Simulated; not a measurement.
**What a change does: geometry relaxation on Cu**

System: Cu (Fm-3m, 1 atom in the cell).
Method of run 1: Kohn-Sham DFT of a periodic cell, PBE with D3(BJ), built-in PAW, no spin polarisation.

The structure derives from an entry of the Crystallography Open Database. Text and figures count atoms from 1; the logs count them from 0 in places.

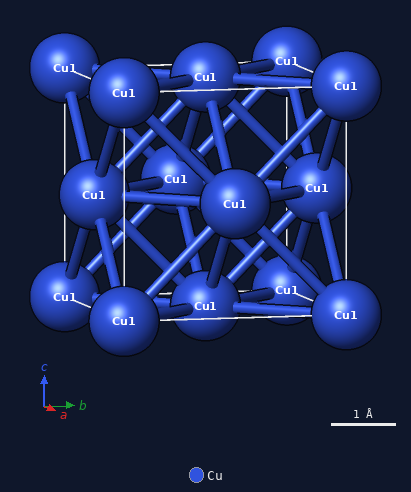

The structure as given in the input (ball-and-stick view of the cell 4 times as large as that of the calculation, set on its symmetry axes, seen slightly off an axis; atoms are numbered from 1 in the order of the input). Near neighbours in the crystal (not all of them lie inside the picture): Cu has 12 Cu at 2.56 Å.

Input file, run 1:
```yaml
crystal:
  lattice:
    - [0.0, 1.8075, 1.8075]
    - [1.8075, 0.0, 1.8075]
    - [1.8075, 1.8075, 0.0]
  atoms:
    - { symbol: Cu, position: [0.0, 0.0, 0.0] }
hamiltonian:
  xc: pbe
  pseudopotentials: { kind: paw }
  dispersion: d3bj
kpoints:
  mp_grid: { grid: [13, 13, 13] }
scf:
  occupations: { method: fermi_dirac, width: 0.05 }
output:
  forces: true
  stress: true
relax:
  f_tol: 0.01
  max_steps: 40
  cell: { stress_tol: 0.05 }
```

Launched with:
```bash
dft run input.yaml --threads 2 --pin off --max-ram 5120MiB --backend cpu --events-out ev --progress --plain --runs-dir out
```

Hardware: 2 threads of Intel Xeon (Granite Rapids), 128 GiB of memory available, shared host.

Output, shortened to warnings, some set-up lines, iterations and results (run 1):
```
Basis set: ecut = 420 eV, 259 PW (Γ), exchange–correlation on 36×36×36 points (8 copies of the dense FFT grid, shifted against one another)
Symmetry: 48 space group operations
k-points: 84 of 2197
Initial density: superposition of atomic densities (neutral atoms: chi_scale 0, normalization atom), corrected by the library's trained network
[...]
SCF iter   1: F=—  HF=-6625.758810 eV  |F-HF|=—  |Δ(HF+E_count)|=         —  Δρ=7.24e-4  dr2=1.37e-5  ethr=1.77e-3  ⟨swp⟩=5.7  Hψ=5943  notcnv=0
SCF iter   2: F=—  HF=-6625.758932 eV  |F-HF|=—  |Δ(HF+E_count)|=   1.22e-4  Δρ=3.88e-4  dr2=4.86e-6  ethr=7.23e-8  ⟨swp⟩=3.2  Hψ=3098  notcnv=0
SCF iter   3: F=—  HF=-6625.758944 eV  |F-HF|=—  |Δ(HF+E_count)|=   1.25e-5  Δρ=1.48e-4  dr2=6.78e-7  ethr=2.56e-8  ⟨swp⟩=2.0  Hψ=1595  notcnv=0
SCF iter   4: F=-6625.758946 eV  HF=-6625.758946 eV  |F-HF|=3.10e-9  |Δ(HF+E_count)|=   1.65e-6  Δρ=8.92e-6  dr2=1.79e-9  ethr=3.57e-9  ⟨swp⟩=2.2  Hψ=1592  notcnv=0
SCF iter   5: F=-6625.758946 eV  HF=-6625.758946 eV  |F-HF|=9.87e-10  |Δ(HF+E_count)|=   6.52e-9  Δρ=1.96e-6  dr2=1.23e-10  ethr=9.42e-12  ⟨swp⟩=2.0  Hψ=1870  notcnv=0
[... 46 lines ...]
SCF iter   4: F=-6625.769760 eV  HF=-6625.769760 eV  |F-HF|=2.73e-12  |Δ(HF+E_count)|=  9.09e-13  Δρ=3.81e-8  dr2=8.47e-14  ethr=1.00e-12  ⟨swp⟩=1.0  Hψ=1176  notcnv=0
SCF iter   5: F=-6625.769760 eV  HF=-6625.769760 eV  |F-HF|=9.09e-13  |Δ(HF+E_count)|=  2.73e-12  Δρ=1.44e-8  dr2=1.17e-14  ethr=1.00e-12  ⟨swp⟩=1.0  Hψ=1176  notcnv=0
SCF iter   6: F=-6625.769760 eV  HF=-6625.769760 eV  |F-HF|=1.82e-12  |Δ(HF+E_count)|=  1.82e-12  Δρ=4.23e-9  dr2=1.08e-15  ethr=1.00e-12  ⟨swp⟩=2.2  Hψ=3524  notcnv=0
SCF 7 converged in 6 iterations: F = -6625.769760 eV  dr2 = 1.08e-15
relax step   7: F+E_penalty+E_count = -6625.76976037 eV  Δ(F+E_penalty+E_count) = +1.819e-12 eV  max|allowed force component| = 0.000e0 eV/Å  Δτ_max = 0.0000 Å  P = +0.001 …
basis re-selected at this cell: Δ(F+E_penalty+E_count) = +1.819e-12 eV, ΔP = +0.001 GPa vs the last step (what re-selecting the basis moved, of the pressure what is left beyond the Pulay correction that the steps carried, after the strain that the cell walked since its last selection, with what the …
SCF converged after 6 iterations
Free energy (F): -6625.769760 eV
Harris-Foulkes:  -6625.769760 eV  (|F-HF|=1.82e-12)
Internal energy: -6625.767043 eV  (E = F + TS)
E sigma→0 (E₀):  -6625.768402 eV
Entropy (-TS):   -0.002718 eV (-2.718 meV/atom)
Fermi energy:    17.922081 eV
--- Per-component energies (eV) ---
  E_band       = -343.428716
  E_kinetic    = 300.539135
  E_local      = -3969.191326  (includes V_loc(G=0)·N_el)
  E_nonlocal   = 389.188645
  E_hartree    = 1751.360276
  E_xc         = -90.002096
  E_vxc        = -116.179482  (∫ρ·V_xc dr)
  E_paw        = -1662.173123  (= ΣΔE_a)
  E_vpaw       = -450.506475  (= ΣTr[D̂ρ^β])
  E_aug_tail   = 0.000239  (compensation charges beyond the density's cutoff)
  E_ewald      = -3344.878528
  E_disp       = -0.610266  (pairwise vdW)
  E_smearing   = -0.002718  (= −TS)
  E_closure    = 0.000000  (closes the sum)
  Σ components = -6625.769760   (vs F -6625.769760, Δ=0.00e0)
--- Forces (eV/Å), atoms counted from 1 ---
  atom   1  Cu     0.00000000    -0.00000000     0.00000000
  max |Σ_I F_I| component: 1.05e-30 eV/Å
--- Stress (GPa, compression-positive) ---
        0.000856      -0.000000       0.000000
       -0.000000       0.000856      -0.000000
        0.000000      -0.000000       0.000856
  P = ⅓ Tr σ = 0.0009 GPa (0.009 kbar)
--- Relaxed structure (5 steps of the walk, 5 accepted, 2 SCFs on fresh bases) ---
  F+E_penalty+E_count = -6625.76976037 eV   max|allowed force component| = 0.000e0 eV/Å   (the final SCF, on the basis selected at the relaxed cell)
  cell:  # Å, volume = 11.3048 Å³
    - [1.512688586575827e-34, 1.7813322687638335, 1.7813322687638335]
    - [1.7813322687638335, 3.1686844686469965e-34, 1.7813322687638335]
    - [1.7813322687638335, 1.7813322687638335, -6.369215041119493e-36]
  atoms:
    - { symbol: Cu, position: [0.0, 0.0, 0.0] }
```

Run 2 used a changed input.

The two runs side by side:

```tsv
quantity	run 1	run 2
outcome	converged	converged
free energy per atom (eV)	−6625.7698	−6589.3362
energy per atom, smearing taken to zero (eV)	−6625.7684	−6589.3348
pressure (GPa)	0.00	0.00
volume per atom (Å³)	11.30	10.81
largest force (eV/Å)	0.000	0.000
SCF iterations	42	41
irreducible k-points	84	84
wall time (shared host)	3.2 s	3.1 s
```

Which change of the input explains these differences?

The change (lines with − go, lines with + come):
```diff
-  xc: pbe
+  xc: pbesol
```

The total energies belong to different methods, so their difference says nothing on which is more stable or more accurate. The volume per atom goes from 11.30 to 10.81 Å³. The functional changes from PBE to PBEsol. The SCF takes 41 iterations over all geometry steps against 42.

Output, shortened to warnings, some set-up lines, iterations and results (run 2):
```
Basis set: ecut = 420 eV, 259 PW (Γ), exchange–correlation on 36×36×36 points (8 copies of the dense FFT grid, shifted against one another)
Symmetry: 48 space group operations
k-points: 84 of 2197
Initial density: superposition of atomic densities (neutral atoms: chi_scale 0, normalization atom), corrected by the library's trained network
[...]
SCF iter   1: F=—  HF=-6589.295555 eV  |F-HF|=—  |Δ(HF+E_count)|=         —  Δρ=2.12e-2  dr2=2.78e-2  ethr=1.77e-3  ⟨swp⟩=5.7  Hψ=5942  notcnv=0
SCF iter   2: F=—  HF=-6589.289129 eV  |F-HF|=—  |Δ(HF+E_count)|=   6.43e-3  Δρ=9.01e-4  dr2=3.29e-5  ethr=1.46e-4  ⟨swp⟩=2.8  Hψ=2536  notcnv=0  defer=22
SCF iter   3: F=—  HF=-6589.289109 eV  |F-HF|=—  |Δ(HF+E_count)|=   2.01e-5  Δρ=9.74e-4  dr2=4.78e-5  ethr=1.73e-7  ⟨swp⟩=2.0  Hψ=1981  notcnv=0  defer=22
SCF iter   4: F=—  HF=-6589.289133 eV  |F-HF|=—  |Δ(HF+E_count)|=   2.44e-5  Δρ=8.43e-5  dr2=3.61e-7  ethr=1.73e-7  ⟨swp⟩=1.0  Hψ=1154  notcnv=0  defer=22
SCF iter   5: F=-6589.289133 eV  HF=-6589.289133 eV  |F-HF|=9.28e-11  |Δ(HF+E_count)|=   1.48e-7  Δρ=3.23e-6  dr2=6.82e-10  ethr=1.90e-9  ⟨swp⟩=1.7  Hψ=1493  notcnv=0  …
[... 47 lines ...]
SCF iter   3: F=—  HF=-6589.336208 eV  |F-HF|=—  |Δ(HF+E_count)|=  3.07e-10  Δρ=3.97e-6  dr2=7.83e-10  ethr=1.00e-12  ⟨swp⟩=2.0  Hψ=1948  notcnv=0
SCF iter   4: F=—  HF=-6589.336208 eV  |F-HF|=—  |Δ(HF+E_count)|=  5.82e-11  Δρ=9.33e-7  dr2=2.26e-11  ethr=1.00e-12  ⟨swp⟩=2.0  Hψ=1983  notcnv=0
SCF iter   5: F=-6589.336208 eV  HF=-6589.336208 eV  |F-HF|=9.09e-13  |Δ(HF+E_count)|=  2.27e-11  Δρ=5.50e-8  dr2=1.02e-13  ethr=1.00e-12  ⟨swp⟩=5.0  Hψ=4274  notcnv=0
SCF 8 converged in 5 iterations: F = -6589.336208 eV  dr2 = 1.02e-13
relax step   8: F+E_penalty+E_count = -6589.33620816 eV  Δ(F+E_penalty+E_count) = -2.838e-6 eV  max|allowed force component| = 0.000e0 eV/Å  Δτ_max = 0.0000 Å  P = -0.001 GPa …
basis re-selected at this cell: Δ(F+E_penalty+E_count) = -2.838e-6 eV, ΔP = -0.000 GPa vs the last step (what re-selecting the basis moved, of the pressure what is left beyond the Pulay correction that the steps carried, after the strain that the cell walked since its last selection, with what the …
SCF converged after 5 iterations
Free energy (F): -6589.336208 eV
Harris-Foulkes:  -6589.336208 eV  (|F-HF|=9.09e-13)
Internal energy: -6589.333446 eV  (E = F + TS)
E sigma→0 (E₀):  -6589.334827 eV
Entropy (-TS):   -0.002762 eV (-2.762 meV/atom)
Fermi energy:    18.768871 eV
--- Per-component energies (eV) ---
  E_band       = -328.143932
  E_kinetic    = 301.337722
  E_local      = -3884.436609  (includes V_loc(G=0)·N_el)
  E_nonlocal   = 390.585522
  E_hartree    = 1714.114051
  E_xc         = -89.874887
  E_vxc        = -116.520278  (∫ρ·V_xc dr)
  E_paw        = -1625.223908  (= ΣΔE_a)
  E_vpaw       = -447.338708  (= ΣTr[D̂ρ^β])
  E_aug_tail   = 0.000303  (compensation charges beyond the density's cutoff)
  E_ewald      = -3395.468454
  E_disp       = -0.573389  (pairwise vdW)
  E_core_change = 0.206202  (= ΣΔE_core)
  E_smearing   = -0.002762  (= −TS)
  E_closure    = -0.000000  (closes the sum)
  Σ components = -6589.336208   (vs F -6589.336208, Δ=0.00e0)
--- Forces (eV/Å), atoms counted from 1 ---
  atom   1  Cu    -0.00000000     0.00000000    -0.00000000
  max |Σ_I F_I| component: 2.30e-31 eV/Å
--- Stress (GPa, compression-positive) ---
       -0.000572      -0.000000       0.000000
       -0.000000      -0.000572      -0.000000
        0.000000      -0.000000      -0.000572
  P = ⅓ Tr σ = -0.0006 GPa (-0.006 kbar)
--- Relaxed structure (6 steps of the walk, 6 accepted, 2 SCFs on fresh bases) ---
  F+E_penalty+E_count = -6589.33620816 eV   max|allowed force component| = 0.000e0 eV/Å   (the final SCF, on the basis selected at the relaxed cell)
  cell:  # Å, volume = 10.8070 Å³
    - [5.931331538538151e-34, 1.7547917576473606, 1.7547917576473606]
    - [1.7547917576473606, 4.649526948521597e-34, 1.7547917576473606]
    - [1.7547917576473606, 1.7547917576473606, 3.439376122204523e-34]
  atoms:
    - { symbol: Cu, position: [0.0, 0.0, 0.0] }
```
